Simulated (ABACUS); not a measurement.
**A series of single points on TiPbO3**

System: TiPbO3 (Pm-3m, 5 atoms in the cell).
Method: Kohn-Sham DFT of a periodic cell, PBE, PseudoDojo NC SR 0.4.1 PBE standard, no spin polarisation (ABACUS 3.10.1).

The 7 runs differ only in the geometry, by an even scaling of the cell at fixed fractional positions. The structure derives from a Materials Project entry.

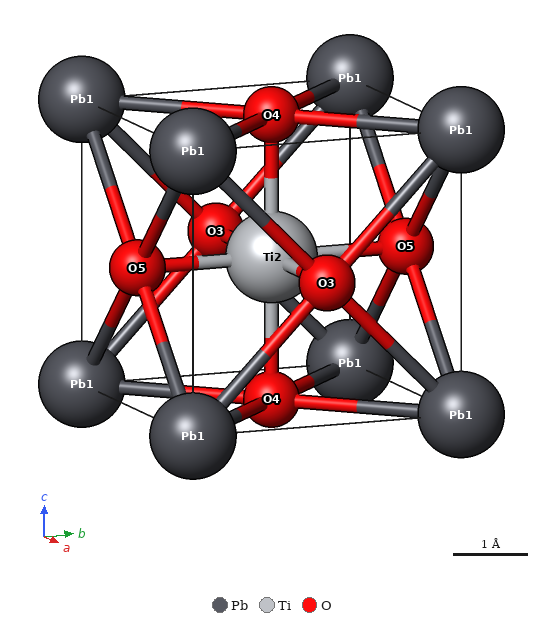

Figure 1. The structure of run 4 (ball-and-stick view of the cell of the calculation, seen slightly off an axis; atoms are numbered from 1 in the order of the input).

**Input of run 4**
```
INPUT_PARAMETERS
suffix              TiPbO3
calculation         scf
basis_type          lcao
pseudo_dir          ./
orbital_dir         ./
symmetry            1
dft_functional      pbe
ecutwfc             100
pseudo_rcut         7
nspin               1
nbands              27
ks_solver           genelpa
smearing_method     fd
smearing_sigma      0.00367493
scf_thr             1e-07
scf_nmax            100
mixing_type         broyden
mixing_beta         0.7
cal_force           1
cal_stress          1
out_mul             1
out_chg             1
out_pot             2
out_elf             1
```

**File STRU of run 4**
```
ATOMIC_SPECIES
Pb 207.2000 Pb.upf
Ti 47.8670 Ti.upf
O 15.9990 O.upf

NUMERICAL_ORBITAL
Pb_confined-atom_8au_2s2p2d.orb
Ti_confined-atom_7au_3s2p2d1f.orb
O_confined-atom_6au_2s2p1d.orb

LATTICE_CONSTANT
1.8897261246

LATTICE_VECTORS
3.9690490000 0.0000000000 0.0000000000
0.0000000000 3.9690490000 0.0000000000
0.0000000000 0.0000000000 3.9690490000

ATOMIC_POSITIONS
Direct

Pb
0.0
1
0.0000000000 0.0000000000 0.0000000000 1 1 1

Ti
0.0
1
0.5000000000 0.5000000000 0.5000000000 1 1 1

O
0.0
3
0.0000000000 0.5000000000 0.5000000000 1 1 1
0.5000000000 0.5000000000 0.0000000000 1 1 1
0.5000000000 0.0000000000 0.5000000000 1 1 1
```

**File KPT of run 4**
```
K_POINTS
0
Gamma
7 7 7 0 0 0
```

Command:
```bash
OMP_NUM_THREADS=1 mpirun -np 4 abacus > log
```

Run 3 differs from it as follows:
```diff
-out_chg             1
-out_pot             2
-out_elf             1
-3.9690490000 0.0000000000 0.0000000000
-0.0000000000 3.9690490000 0.0000000000
-0.0000000000 0.0000000000 3.9690490000
+3.9424102846 0.0000000000 0.0000000000
+0.0000000000 3.9424102846 0.0000000000
+0.0000000000 0.0000000000 3.9424102846
```

**Results, with one run withheld**

| run | volume per atom (Å³) | free energy per atom, from the lowest run given (meV) | pressure (GPa) | gap on the mesh (eV) |
| --- | --- | --- | --- | --- |
| 1 | 11.755 | 31.59 | 13.24 | 1.76 |
| 2 | 12.005 | 14.54 | 8.68 | 1.79 |
| 3 | 12.255 | ? | ? | ? |
| 4 | 12.505 | 0.00 | 0.92 | 1.82 |
| 5 | 12.755 | 1.22 | −2.39 | 1.83 |
| 6 | 13.005 | 7.33 | −5.36 | 1.84 |
| 7 | 13.255 | 17.77 | −8.01 | 1.81 |

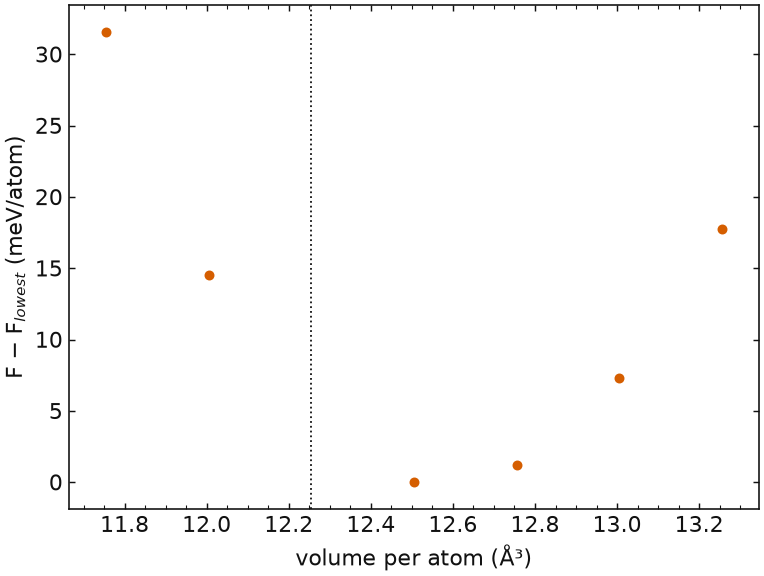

Figure 2. Free energy per atom of the runs given; the dotted line marks run 3.

Estimate the energy of run 3 from the others.

A cubic polynomial in V^(−2/3) (the Birch–Murnaghan form), fitted to the 6 runs given, misses them by at most 0.02 meV per atom. With x = V^(−2/3) − 0.18539 Å⁻², it reads F = −0.094148 + 371.79 x + 4.3964e+05 x² + 5.7591e+05 x³ (meV per atom). At run 3 it gives 4.24 meV per atom, and the run itself gives 4.24. The slope of the fit gives a pressure −dF/dV of 4.58 GPa there, and the run prints 4.59 GPa. The fit has its minimum at 12.571 Å³ per atom, where V d²F/dV² gives 170 GPa: the bulk modulus at this level, since symmetry fixes the shape and the positions. The gap on the mesh lies between 1.76 eV (run 1) and 1.84 eV (run 6); run 3 has 1.80 eV. These are gaps of this functional on this mesh, which can miss the band edges; they aren't the measured gap.

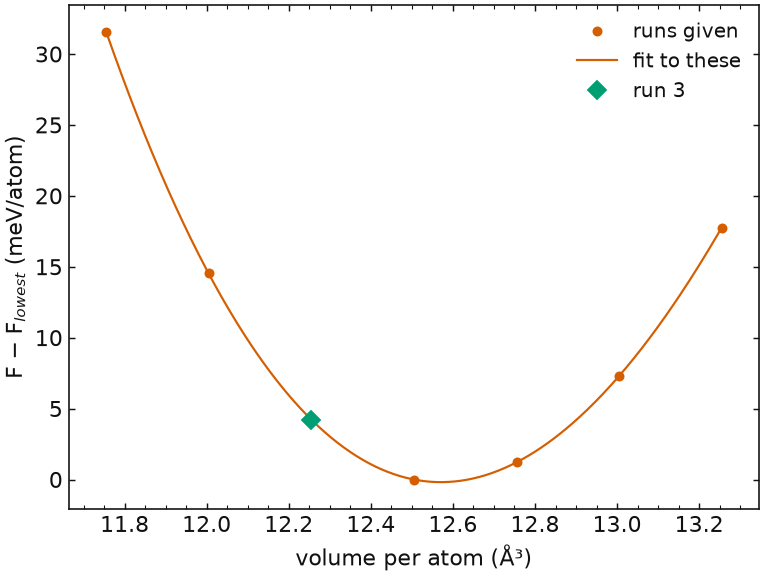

Figure 3. The fit and the withheld run.

**Some lines of the output (run 3)**
```
[...]
 E_Fermi        0.8745456750         11.8988043411
 E_Fermi        0.8599126750         11.6997121631
 E_Fermi        0.8616580174         11.7234587634
 E_Fermi        0.8635232768         11.7488369207
 E_Fermi        0.8632557382         11.7451968711
 E_Fermi        0.8635447155         11.7491286084
 E_Fermi        0.8635456840         11.7491417862
 E_Fermi        0.8635459582         11.7491455162
 E_KS(sigma->0) -359.0299515172      -4884.8530932979
 E_Fermi        0.8635459551         11.7491454742
 final etot is -4884.8530933 eV
 EFERMI = 11.749145474 eV
 TOTAL-PRESSURE: 45.886861 KBAR
 !FINAL_ETOT_IS -4884.8530932989260691 eV
```

Notes: Points of doubt noted for this run: home made orbitals. Spin–orbit coupling is left out, which matters for Pb.

Wall-clock times with 5 atoms in the input: PBE single point, 9.2 s; PBE equation of state (6 runs), 8 to 11 s each. They ran on 4 MPI ranks of Intel Xeon Platinum 8488C (Sapphire Rapids). This isn't a like-for-like benchmark. The hosts were shared with other jobs, which can slow a run.
